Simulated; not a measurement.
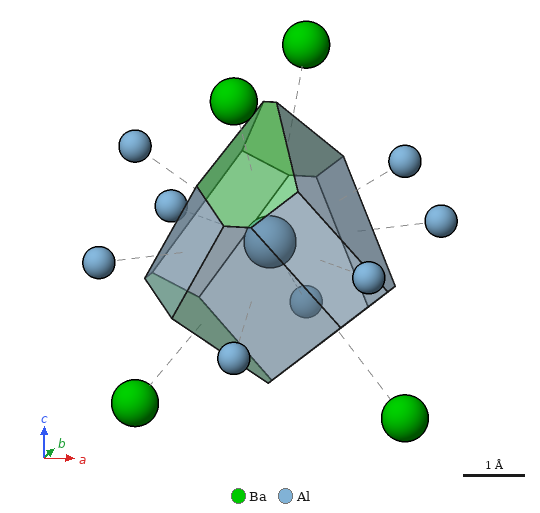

Voronoi cell (the region closer to this atom than to any other), computed from the atomic positions without radii. Central atom: Al1 (4d) in BaAl₄; faces take the colour of the neighbour behind them. Source: coordinates from a relaxation at fixed volume with DFT PBE, scalar-relativistic, plane waves, PAW.

BaAl4, space group I4/mmm (No. 139), a = 4.619 Å, b = 4.619 Å, c = 11.419 Å, α = 90.00°, β = 90.00°, γ = 90.00°

```csv
site,Wyckoff,x,y,z
Ba,2a,0.0000,0.0000,0.0000
Al1,4d,0.5000,0.0000,0.2500
Al2,4e,0.0000,0.0000,0.3805
```

What is the volume of this Voronoi cell?

22.7 Å³, against a mean of 24.4 Å³ per atom in this structure.

Tabulate the neighbours by distance and solid angle.

```
neighbour  faces  distance (Å)  solid angle (% of sphere)
       Al      4          2.75                       56.0
       Al      4          3.27                       23.1
       Ba      4          3.67                       20.9
```

A run of the PBE fixed-volume relaxation behind this (5 atoms in its input) took 82 s on one thread of AMD EPYC 7R43 (Zen 3). Command: `dft run input.yaml --threads 1 --pin off --max-ram 2560MiB --backend cpu --events-out ev --progress --plain --runs-dir out`. The host was shared with other jobs. The program was a development build.
